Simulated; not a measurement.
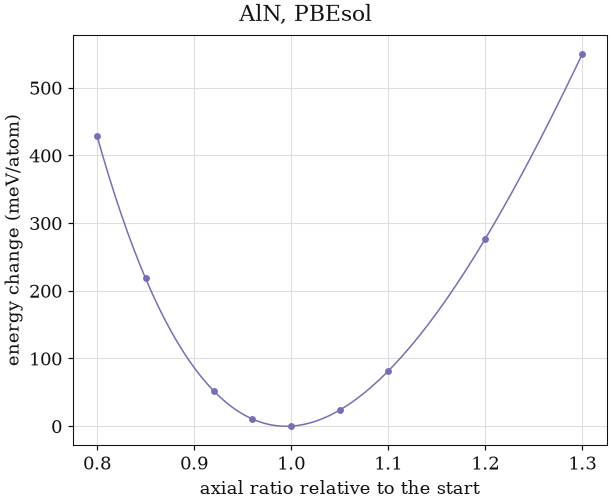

Plotted: energy change against relative axial ratio for AlN, space group P6_3mc (No. 186).

Starting cell:
```xyz
4
Lattice="3.1110 0.0000 0.0000 -1.5555 2.6942 0.0000 0.0000 0.0000 4.9780" Properties=species:S:1:pos:R:3 pbc="T T T"
Al    0.0000    1.7961    0.0000
Al    1.5555    0.8981    2.4890
N     0.0000    1.7961    1.9165
N     1.5555    0.8981    4.4055
```

Method: deformation of a crystal at fixed volume, lengths along the axis scaled against those across it, fractional coordinates fixed, by plane-wave density functional theory with PAW datasets, free energies less that of the undisturbed cell, pressure positive in compression; scalar-relativistic. Level: PBEsol, no spin polarisation.

```json
{"setting": "wave cutoff", "value": "420 eV"}
{"setting": "k mesh", "value": "12×12×6"}
{"setting": "occupations", "value": "Gaussian"}
{"setting": "smearing width", "value": "0.05 eV"}
{"setting": "k shift", "value": "(0, 0, 0) (mesh steps)"}
{"setting": "start", "value": "as given"}
{"setting": "path", "value": "axial"}
{"setting": "axis direction", "value": "(0, 0, 1) (Cartesian unit vector)"}
```

From this curve and the settings, what does the calculation give for the pressure and gap on the k mesh at the same points?

The pressure goes from 11.1 GPa at relative axial ratio 0.80 to 20.0 GPa at 1.30, not monotonically, with a low of 0.3 GPa at 0.96. The gap on the k mesh stays open and runs from 3.637 eV at relative axial ratio 0.80 to 1.787 eV at 1.30, with its largest value, 4.160 eV, at 1.05.

| axial ratio relative to the start | pressure (GPa) | gap on the k mesh (eV) |
| --- | --- | --- |
| 0.80 | 11.1 | 3.637 |
| 0.85 | 5.2 | 3.687 |
| 0.92 | 1.1 | 3.841 |
| 0.96 | 0.3 | 3.962 |
| 1.00 | 0.6 | 4.074 |
| 1.05 | 1.9 | 4.160 |
| 1.10 | 4.3 | 3.938 |
| 1.20 | 11.1 | 3.007 |
| 1.30 | 20.0 | 1.787 |

Keep in mind: reference crystal is not relaxed; the atomic fractions, and in a volume scan the shape, are frozen while scaling, which makes layered, chain and framework solids too stiff.

Cost: 9 of the runs behind this (PBEsol single point; inputs of 4 atoms) needed 3.1 to 5.4 s of wall time each (median 3.6 s), on one thread of Arm Neoverse V2. Launch command: `dft run input.yaml --threads 1 --pin off --max-ram 2560MiB --backend cpu --events-out ev --progress --plain --runs-dir out`. The hosts were shared, so the times are rough. The program was a development build.
